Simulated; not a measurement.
Input

```
crystal:
  lattice:
    - [2.9682645463, 0.0, 0.0]
    - [0.0002080834, 4.7076067549, 0.0]
    - [1.4835696211, 0.242353462, 7.0834647979]
  atoms:
    - { symbol: Ti, position: [0.00337187, 0.00038881, 0.00070319] }
    - { symbol: Ti, position: [0.34464021, 0.48025965, 0.31695987] }
    - { symbol: Ti, position: [0.66170814, 0.52047436, 0.68449636] }
    - { symbol: O, position: [0.44003816, 0.18543769, 0.1285388] }
    - { symbol: O, position: [0.77792634, 0.29772875, 0.45187807] }
    - { symbol: O, position: [0.10123624, 0.30895342, 0.80624322] }
    - { symbol: O, position: [0.90649721, 0.69183699, 0.19517157] }
    - { symbol: O, position: [0.22940715, 0.70300728, 0.54951473] }
    - { symbol: O, position: [0.56802567, 0.81530006, 0.87282718] }
hamiltonian:
  xc: rpbe
  pseudopotentials: { kind: paw }
  dispersion: d3bj
kpoints:
  mp_grid: { grid: [9, 6, 4] }
scf:
  occupations: { method: fermi_dirac, width: 0.05 }
output:
  forces: true
  stress: true
  eigenvalues: true
  write_density: true
  write_potential: true
  elf: true
  volumetric_format: npy
relax:
  f_tol: 0.01
  max_steps: 40
  cell: { stress_tol: 0.05 }
```

Command:

```sh
dft run input.yaml --threads 4 --pin off --max-ram 11264MiB --backend cpu --events-out ev --progress --plain --runs-dir out
```

Below, planes, directions and counts refer to the conventional cell (a = 14.14 Å, b = 2.92 Å, c = 4.45 Å, α = 90.00°, β = 90.55°, γ = 90.00°).

The fields are those of the run's last geometry, not of the input's.

Space group C2/m (the run itself found P1); a cell that goes back to a database of computed crystals (as listed there, or changed since), not necessarily the ambient phase.

Method: Kohn-Sham DFT of a periodic cell, RPBE with D3(BJ), built-in PAW.

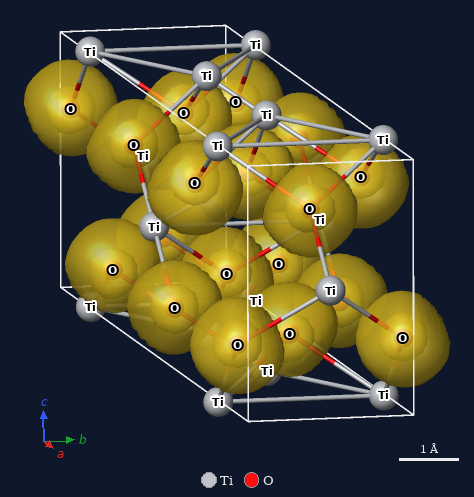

TiO$_{2}$. Isosurface of the ELF at 0.75 (yellow), seen slightly off an axis. Core shells and regions of very low density are left out. Sticks mark near contacts.

In a PAW calculation such maps are meaningful between the atoms, not at the nuclei.

> Identify the bonds, lone pairs and shells in this picture.

At this value the surface marks out twelve regions wrapped around O (the valence shell of each), counted in one cell of 18 atoms. Regions shared between cells count once.

Values along some short contacts:
Ti–O (1.93 Å): the ELF peaks at about 0.85 in the valence shell of O, 0.6 Å from its nucleus, and is about 0.20 at the midpoint; no localised pair shows between them. Ti–Ti (2.92 Å): the ELF is about 0.10 at the midpoint; no shared electron pair shows on this line.

> Metal or insulator at this level of theory?

It is gapped, with a Kohn–Sham gap of 2.6 eV at the computed k-points, an upper bound to the gap of this method.

Cost: the RPBE+D3(BJ) cell relaxation behind this (9 atoms in its input) took 4.1 min (wall time) on 4 threads of Arm Neoverse V1, with a peak memory of 0.67 GiB. The host was shared, and the program was a development build.
